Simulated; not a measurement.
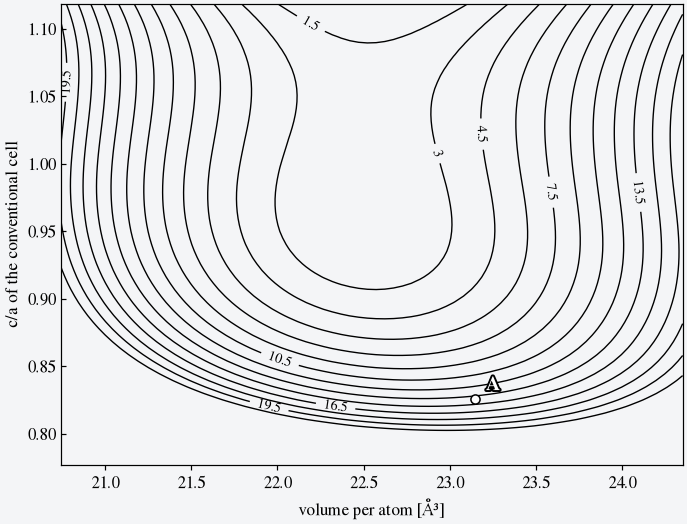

Mg (I4/mmm, No. 139; 1 atom in the cell). The energy is mapped over volume and the cell's shape. Coordinates scanned: (1) volume per atom; (2) c/a of the conventional cell. Nothing is relaxed (symmetry fixes all fractional coordinates). Grid: 7 × 7 points. Points are written as (first, second). Energies are in meV/atom, from the lowest grid point. Method: DFT PBEsol, scalar-relativistic, plane waves, PAW. Settings: cutoff 520 eV, k-mesh 20×20×20, gaussian smearing 0.15 eV, no spin polarisation.

In the figure: contour lines labelled in meV/atom (none above 21), the point A. Between grid points the surface is interpolated.

> Is A at rest? If not, where is it pushed?

A, at (23.15 Å³, 0.826), is not a stationary point. The computed force is 2.9 meV/atom for each Å³ towards smaller values of volume per atom and 250 meV/atom for each unit towards larger values of c/a of the conventional cell.

Cost: the run behind this took 12 min of wall time on one thread of Arm Neoverse N1. The command was `dft run input.yaml --threads 1 --pin off --max-ram 2048MiB --backend cpu --events-out ev --progress --plain --runs-dir out`. The host was shared, so the time is rough. The program was a development build.
